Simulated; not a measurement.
# Calculations on BaAu$_{2}$

### Vibrations

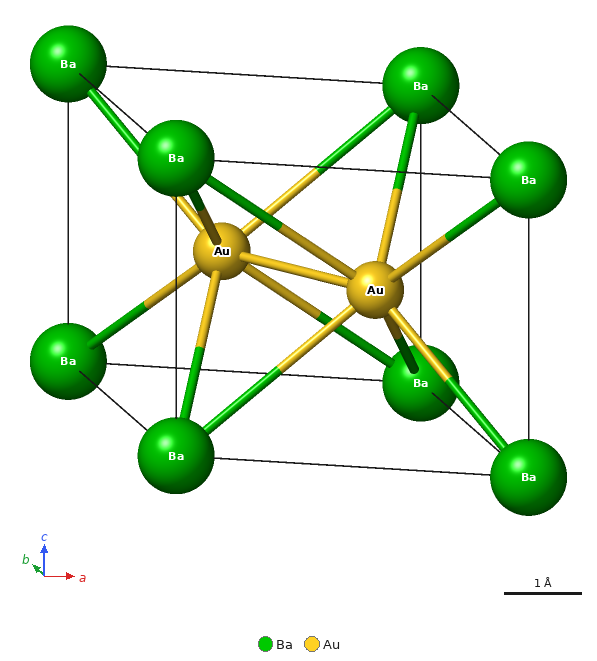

Normal modes of crystalline BaAu2, at the zone centre. A ball-and-stick model of the cell of the calculation, seen slightly off an axis.

The calculation used DFT LDA, scalar-relativistic, plane waves, PAW.

Input file:
```yaml
crystal:
  lattice:
    - [4.7288611323, 0.0, 0.0]
    - [-2.3644305662, 4.0953138715, 0.0]
    - [0.0, 0.0, 4.0478727512]
  atoms:
    - { symbol: Ba, position: [0.0, 0.0, 0.0] }
    - { symbol: Au, position: [0.3333333333, 0.6666666667, 0.5] }
    - { symbol: Au, position: [0.6666666667, 0.3333333333, 0.5] }
basis:
  ecutwfc: 420
kpoints:
  mp_grid: { grid: [12, 12, 10] }
hamiltonian:
  xc: lda
scf:
  occupations: { method: fermi_dirac, width: 0.15 }
output:
  eigenvalues: true
phonons:
  method: dfpt
  eigenvectors: true
```

Run as
```bash
dft run input.yaml --threads 1 --pin off --max-ram 3072MiB --backend cpu --events-out ev --progress --plain --runs-dir out
```

The frequencies depend somewhat on the k-mesh and the smearing.

Q: Give the spectrum at this point.

A: The calculation's cell holds 3 atoms, so there are 6 optical modes, in 4 levels. The optical modes span B₁g + E₁u + A₂u + E₂g. No level is unstable.

```csv
level,symmetry,frequency (cm⁻¹),activity
1,B₁g,48,silent
2,E₁u,87,infrared-active
3,A₂u,90,infrared-active
4,E₂g,120,Raman-active
```

In this calculation the crystal has no gap, so free carriers would screen its infrared response.

The displacement patterns (one member of each degenerate set):

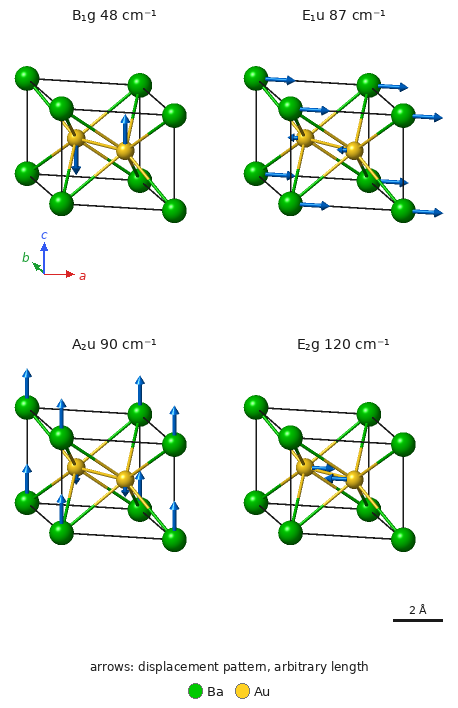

### Softest mode

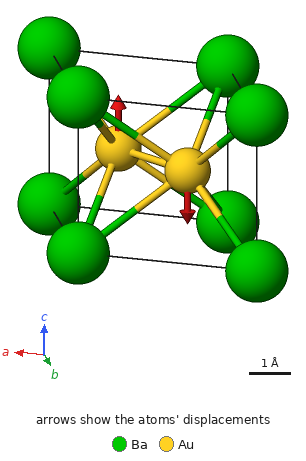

The lowest optical mode of crystalline BaAu2 at 0.98 times its rest volume, space group P6/mmm (No. 191), at the zone centre. The red arrows are the displacements of the atoms (eigenvector over the root of the mass), of arbitrary overall length and sign. Style: ball-and-stick. Shown: the cell of the calculation, from a free direction.

Computed with DFT LDA, scalar-relativistic, plane waves, PAW.

Input
```yaml
crystal:
  lattice:
    - [4.7229389028, 0.0, 0.0]
    - [-2.3614694514, 4.0901850704, 0.0]
    - [0.0, 0.0, 3.9768699927]
  atoms:
    - { symbol: Ba, position: [0.0, 0.0, 0.0] }
    - { symbol: Au, position: [0.3333333333, 0.6666666667, 0.5] }
    - { symbol: Au, position: [0.6666666667, 0.3333333333, 0.5] }
basis:
  ecutwfc: 420
kpoints:
  mp_grid: { grid: [12, 12, 10] }
hamiltonian:
  xc: lda
scf:
  occupations: { method: fermi_dirac, width: 0.15 }
output:
  eigenvalues: true
phonons:
  method: dfpt
  eigenvectors: true
```

Run as
```bash
dft run input.yaml --threads 1 --pin off --max-ram 3072MiB --backend cpu --events-out ev --progress --plain --runs-dir out
```

The frequencies depend somewhat on the k-mesh and the smearing.

Is the structure stable against all modes at this point?

Yes: this softest mode has a real frequency, and so have all others here. That speaks for this wave vector alone: the rest of the zone isn't judged here. This is the B₁g mode at 50 cm⁻¹, the lowest optical level, silent by symmetry (neither infrared- nor Raman-active). The Ba atoms stay at rest; all motion is along c; atoms of one kind move against one another, with no net shift of their sublattice.

### Softest mode

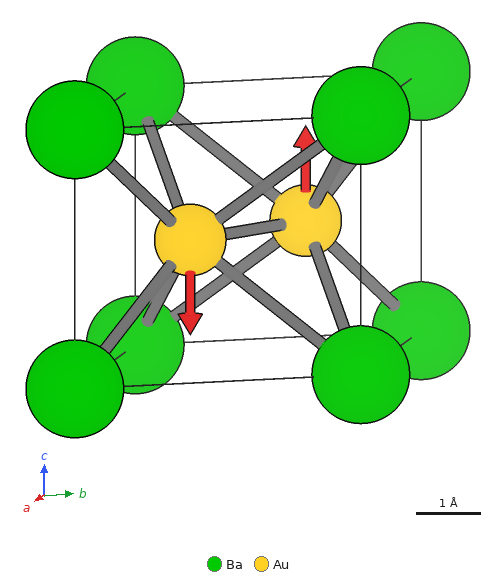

The lowest optical mode of crystalline BaAu$_{2}$ at 1.02 times its rest volume, space group P6/mmm (No. 191), at the zone centre. The red arrows give the relative displacements of the atoms. Style: ball-and-stick. Shown: the cell of the calculation, slightly off an axis.

Method: DFT LDA, scalar-relativistic, plane waves, PAW.

Input file:
```yaml
crystal:
  lattice:
    - [4.7360971392, 0.0, 0.0]
    - [-2.3680485696, 4.1015804373, 0.0]
    - [0.0, 0.0, 4.1162234459]
  atoms:
    - { symbol: Ba, position: [0.0, 0.0, 0.0] }
    - { symbol: Au, position: [0.3333333333, 0.6666666667, 0.5] }
    - { symbol: Au, position: [0.6666666667, 0.3333333333, 0.5] }
basis:
  ecutwfc: 420
kpoints:
  mp_grid: { grid: [12, 12, 10] }
hamiltonian:
  xc: lda
scf:
  occupations: { method: fermi_dirac, width: 0.15 }
output:
  eigenvalues: true
phonons:
  method: dfpt
  eigenvectors: true
```

Launched with:
```bash
dft run input.yaml --threads 1 --pin off --max-ram 3072MiB --backend cpu --events-out ev --progress --plain --runs-dir out
```

The frequencies depend somewhat on the k-mesh and the smearing.

Is the structure stable against all modes at this point?

Answer. Yes: this softest mode has a real frequency, and so have all others here. That speaks for this wave vector alone: the rest of the zone isn't judged here. This is the B₁g mode at 47 cm⁻¹, the lowest optical level, silent by symmetry (neither infrared- nor Raman-active). The Ba atoms stay at rest; all motion is along c; atoms of one kind move against one another, with no net shift of their sublattice.

Timing: 3 timed runs behind this (LDA phonon) took 3.6 to 3.9 min of wall time each, on one thread of Arm Neoverse V2. The hosts were shared, and the program was a development build.
